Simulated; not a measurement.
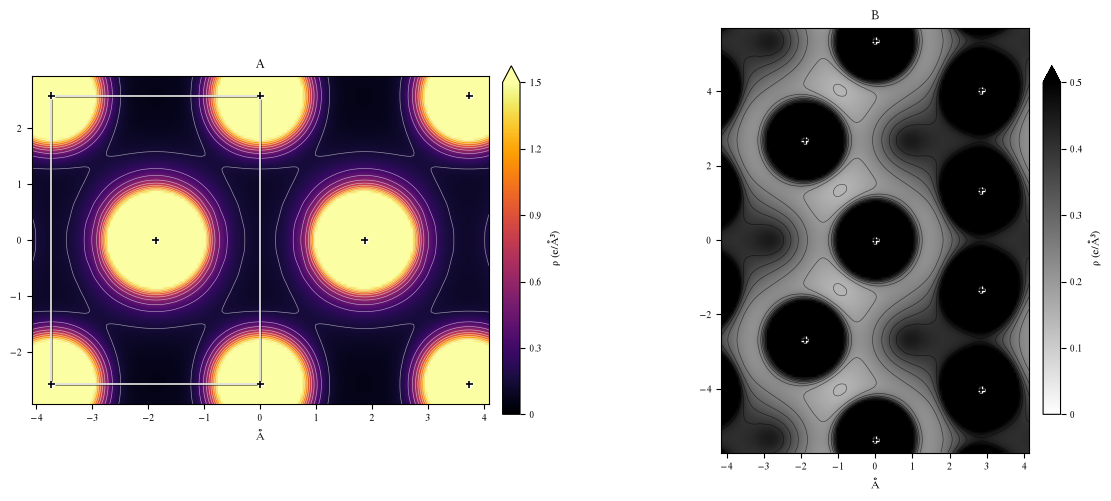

The valence pseudo-density of 2 systems, each on a plane through atoms (crosses mark nuclei in the plane).

Method: DFT r2SCAN, scalar-relativistic, plane waves, PAW.

System 1: HfW2, the (110) plane of the conventional cell. Space group Fd-3m.

```
Hf W
1.0
     7.58596    0.00000    0.00000
     0.00000    7.58596    0.00000
     0.00000    0.00000    7.58596
Hf W
8 16
Direct
  0.00000 0.00000 0.00000
  0.50000 0.50000 0.00000
  0.50000 0.00000 0.50000
  0.00000 0.50000 0.50000
  0.25000 0.25000 0.25000
  0.75000 0.75000 0.25000
  0.75000 0.25000 0.75000
  0.25000 0.75000 0.75000
  0.62500 0.12500 0.12500
  0.12500 0.62500 0.12500
  0.12500 0.12500 0.62500
  0.62500 0.62500 0.62500
  0.62500 0.37500 0.37500
  0.12500 0.87500 0.37500
  0.12500 0.37500 0.87500
  0.62500 0.87500 0.87500
  0.87500 0.37500 0.12500
  0.37500 0.87500 0.12500
  0.37500 0.37500 0.62500
  0.87500 0.87500 0.62500
  0.87500 0.12500 0.37500
  0.37500 0.62500 0.37500
  0.37500 0.12500 0.87500
  0.87500 0.62500 0.87500
```

System 2: YAu, the (101) plane of the conventional cell. Space group P4/mmm; changed on purpose from its base cell (strain +0.050 along x and y, +0.000 along z, atoms carried along); computed pressure about −6 GPa in this cell.

```xyz
2
Lattice="3.7370 0.0000 0.0000 0.0000 3.7370 0.0000 0.0000 0.0000 3.5590" Properties=species:S:1:pos:R:3 pbc="T T T"
Y     1.8685    1.8685    1.7795
Au    0.0000    0.0000    0.0000
```

Match each panel to its system.

Answer. Panel A is system 2, YAu: the plane holds Y and Au. Y–Au (3.19 Å): ρ at the midpoint is about 0.17 e/Å³. Panel B is system 1, HfW2: the plane holds Hf and W. W–W (2.68 Å): ρ is about 0.45 e/Å³ halfway.

Wall time of the runs: r2SCAN single point (2 atoms), 39 s on one thread of Arm Neoverse V2; r2SCAN cell relaxation (6 atoms), 2.3 min on one thread of Arm Neoverse V1. Launch command: `dft run input.yaml --threads 1 --pin off --max-ram 2560MiB --backend cpu --events-out ev --progress --plain --runs-dir out`. The times give a sense of scale, and aren't a controlled comparison. The hosts were shared, so the times are rough. The program was a development build.
